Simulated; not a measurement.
TiCd: several calculations on one system

Part 1: Vibrations

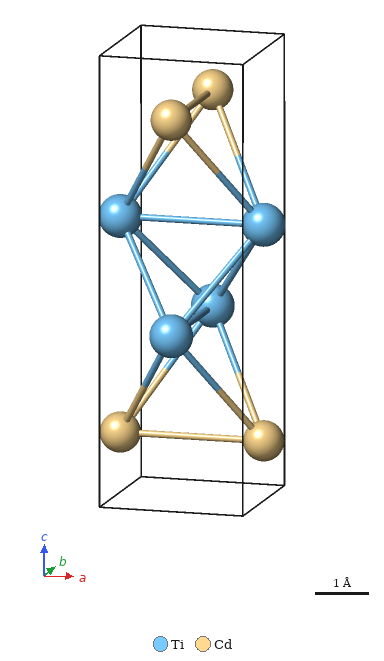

Lattice vibrations of solid TiCd, space group P4/nmm (No. 129), at the zone centre. A ball-and-stick model of the cell of the calculation, seen slightly off an axis.

All numbers below come from an electronic-structure code, DFT LDA, scalar-relativistic, plane waves, PAW. Set-up: plane-wave cutoff 420 eV; k-point mesh 14 × 14 × 6; occupations fermi dirac; smearing width 0.15 eV; no spin polarisation.

The frequencies depend somewhat on the k-mesh and the smearing.

**Which optical modes does it have, at what frequencies, and is it stable there?**

The calculation's cell holds 4 atoms, so there are 9 optical modes, in 6 levels. The optical modes span 2E_g + E_u + 2A₁g + A₂u. No level is unstable.

```tsv
level	symmetry	frequency (cm⁻¹)	activity
1	E_g	67	Raman-active
2	E_u	107	infrared-active
3	A₁g	128	Raman-active
4	A₂u	161	infrared-active
5	E_g	176	Raman-active
6	A₁g	274	Raman-active
```

In this calculation the crystal has no gap, so free carriers would screen its infrared response.

The displacement patterns (one member of each degenerate set):

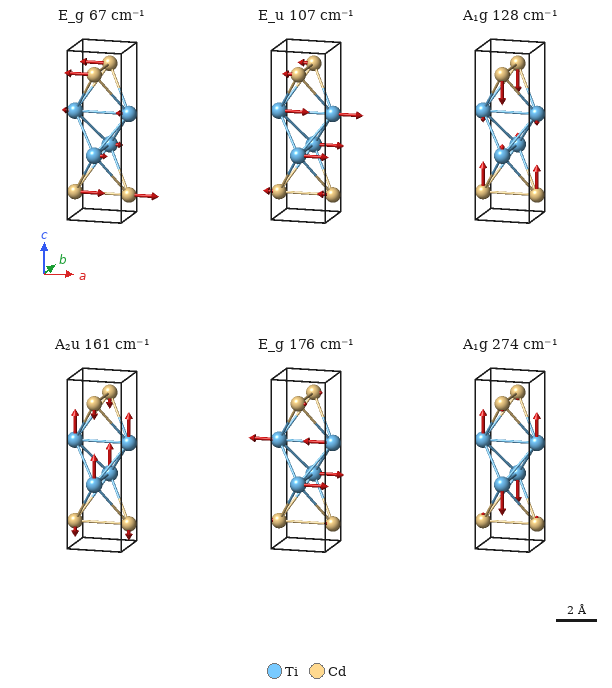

Part 2: Vibrations

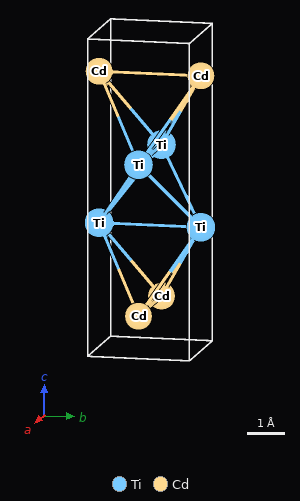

Lattice vibrations of a crystal of TiCd at 1.02 times its rest volume, space group P4/nmm (No. 129), at the zone centre. A ball-and-stick model of the cell of the calculation, seen slightly off an axis.

The calculation used DFT LDA, scalar-relativistic, plane waves, PAW.

Input
```yaml
crystal:
  lattice:
    - [2.8458552776, 0.0, 0.0]
    - [0.0, 2.8458552776, 0.0]
    - [0.0, 0.0, 8.821384923]
  atoms:
    - { symbol: Ti, position: [0.0, 0.5, 0.6107036152] }
    - { symbol: Ti, position: [0.5, 0.0, 0.3892963848] }
    - { symbol: Cd, position: [0.0, 0.5, 0.1334817584] }
    - { symbol: Cd, position: [0.5, 0.0, 0.8665182416] }
basis:
  ecutwfc: 420
kpoints:
  mp_grid: { grid: [14, 14, 6] }
hamiltonian:
  xc: lda
scf:
  occupations: { method: fermi_dirac, width: 0.15 }
output:
  eigenvalues: true
phonons:
  method: dfpt
  eigenvectors: true
```

Launched with:
```bash
dft run input.yaml --threads 1 --pin off --max-ram 3072MiB --backend cpu --events-out ev --progress --plain --runs-dir out
```

The frequencies depend somewhat on the k-mesh and the smearing.

**Which optical modes does it have, at what frequencies, and is it stable there?**

The calculation's cell holds 4 atoms, so there are 9 optical modes, in 6 levels. The optical modes span 2E_g + E_u + 2A₁g + A₂u. No level is unstable.

```tsv
level	symmetry	frequency (cm⁻¹)	activity
1	E_g	63	Raman-active
2	E_u	103	infrared-active
3	A₁g	121	Raman-active
4	A₂u	154	infrared-active
5	E_g	172	Raman-active
6	A₁g	267	Raman-active
```

In this calculation the crystal has no gap, so free carriers would screen its infrared response.

The displacement patterns (one member of each degenerate set):

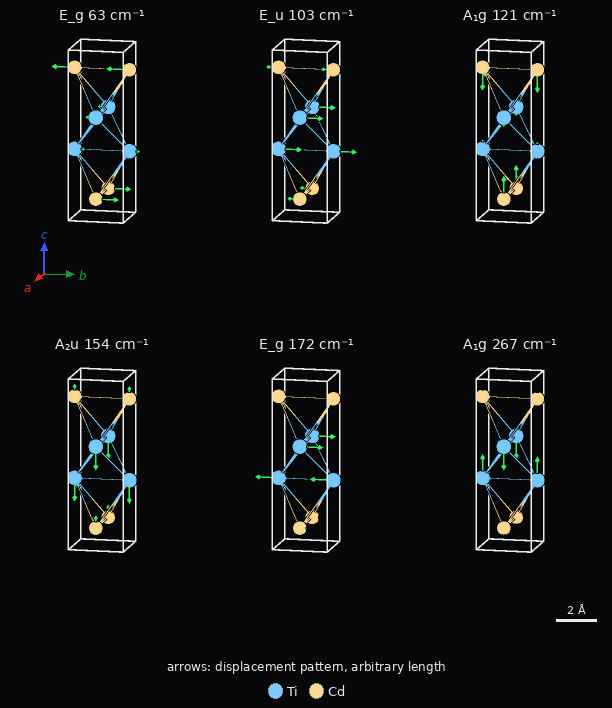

Part 3: One mode

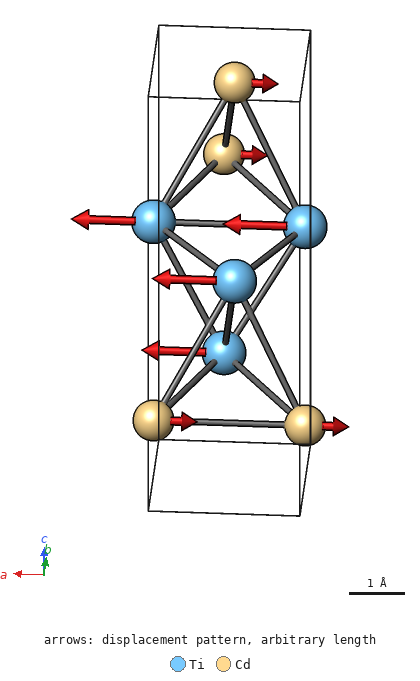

One vibrational mode of a crystal of TiCd at 0.98 times its rest volume at the zone centre. The red arrows are the displacements of the atoms (eigenvector over the root of the mass), of arbitrary overall length and sign. The picture is a ball-and-stick view of the cell of the calculation, seen from a free direction.

Computed with an electronic-structure code, DFT LDA, scalar-relativistic, plane waves, PAW. (plane-wave cutoff 420 eV; k-point mesh 14 × 14 × 6; occupations fermi dirac; smearing width 0.15 eV; no spin polarisation)

The frequencies depend somewhat on the k-mesh and the smearing.

Q: Give the symmetry, activity and frequency of this mode.

A: This is the E_u mode (doubly degenerate; one member of the set is drawn) at 3.33 THz, optical level 2 of 6, counted from below, infrared-active by symmetry. The Ti sublattice moves against the Cd sublattice, along a; the kinetic energy is shared as Ti 70 %, Cd 30 %. In this calculation the crystal has no gap, so free carriers would screen its infrared response.

Part 4: Softest mode

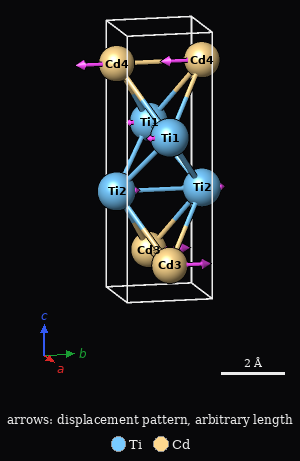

The lowest optical mode of crystalline TiCd relaxed at 2 GPa, space group P4/nmm (No. 129), at the zone centre. Displacements are drawn as pink arrows; their common scale and sign are arbitrary. The picture is a ball-and-stick view of the cell of the calculation, seen slightly off an axis.

Method: DFT LDA, scalar-relativistic, plane waves, PAW.

Input
```yaml
crystal:
  lattice:
    - [2.8129202116, 0.0, 0.0]
    - [0.0, 2.8129202116, 0.0]
    - [0.0, 0.0, 8.6933514944]
  atoms:
    - { symbol: Ti, position: [0.0, 0.5, 0.6119478811] }
    - { symbol: Ti, position: [0.5, 0.0, 0.3880521189] }
    - { symbol: Cd, position: [0.0, 0.5, 0.1323899261] }
    - { symbol: Cd, position: [0.5, 0.0, 0.8676100739] }
basis:
  ecutwfc: 420
kpoints:
  mp_grid: { grid: [14, 14, 6] }
hamiltonian:
  xc: lda
scf:
  occupations: { method: fermi_dirac, width: 0.15 }
output:
  eigenvalues: true
phonons:
  method: dfpt
  eigenvectors: true
```

Command:
```bash
dft run input.yaml --threads 1 --pin off --max-ram 3072MiB --backend cpu --events-out ev --progress --plain --runs-dir out
```

The frequencies depend somewhat on the k-mesh and the smearing.

Is this crystal at a minimum with respect to the drawn distortion?

Yes: this softest mode has a real frequency, and so have all others here. That speaks for this wave vector alone: the rest of the zone isn't judged here. This is the E_g mode (doubly degenerate; one member of the set is drawn) at 70 cm⁻¹, the lowest optical level, Raman-active by symmetry. All motion is along b; atoms of one kind move against one another, with no net shift of any sublattice; the kinetic energy is shared as Cd 96 %, Ti 4 %.

Run times: 4 timed runs behind this (LDA phonon) needed 98 s to 1.7 min of wall time each, on one thread of AMD EPYC 9R45 (Zen 5). The hosts were shared, and the program was a development build.
